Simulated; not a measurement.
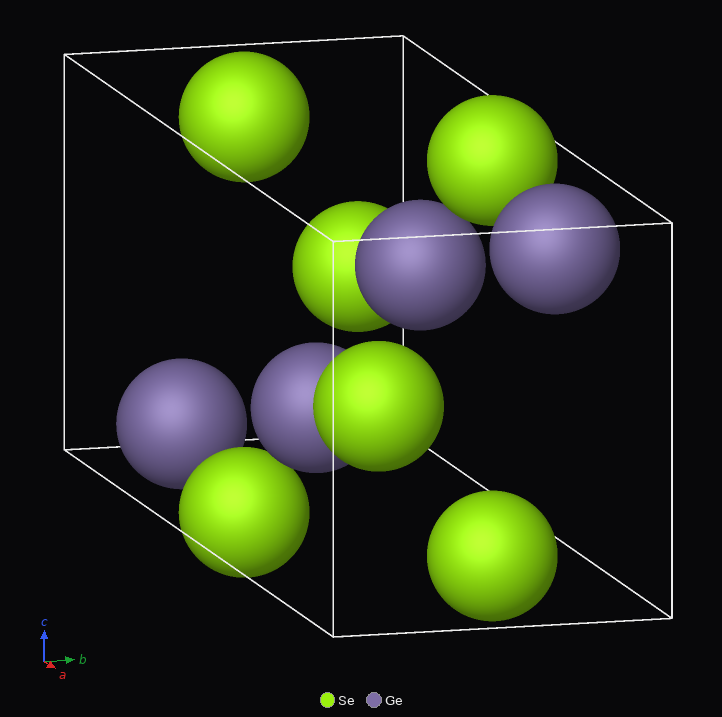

This spheres-only model is shown slightly off an axis. One simulation cell is framed, with atoms on its boundary repeated.

```yaml
crystal:
  lattice:
    - [10.78541, 0.00000, 0.00000]
    - [0.00000, 3.81865, 0.00000]
    - [0.00000, 0.00000, 4.37609]
  atoms:
    - { symbol: Se, position: [0.14650, 0.75000, 0.49760] }
    - { symbol: Se, position: [0.35350, 0.25000, 0.99760] }
    - { symbol: Se, position: [0.64650, 0.75000, 0.00240] }
    - { symbol: Se, position: [0.85350, 0.25000, 0.50240] }
    - { symbol: Ge, position: [0.37899, 0.75000, 0.61130] }
    - { symbol: Ge, position: [0.12101, 0.25000, 0.11130] }
    - { symbol: Ge, position: [0.87899, 0.75000, 0.88870] }
    - { symbol: Ge, position: [0.62101, 0.25000, 0.38870] }
```

Computational set-up: DFT, PAW plane waves, r2SCAN, a cutoff energy of 500 eV, k-grid 3×7×6, Gaussian smearing of 0.06 eV, no spin polarisation.

**What net charge does each kind of atom have (Bader)?**

Ge +0.69 e; Se -0.69 e.

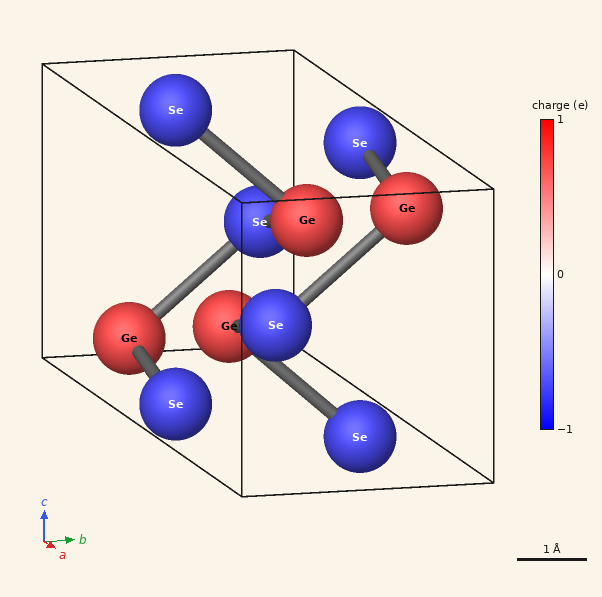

The atoms coloured by those charges.

Provenance: a structure as deposited in the Crystallography Open Database, scaled to 98.7 % of the listed volume; not relaxed. The program was used for an electronic-structure calculation on it.

Time and hardware: the run behind this (8 atoms in its input) took 3.2 min of wall time on one thread (processor not recorded). The program was a development build.
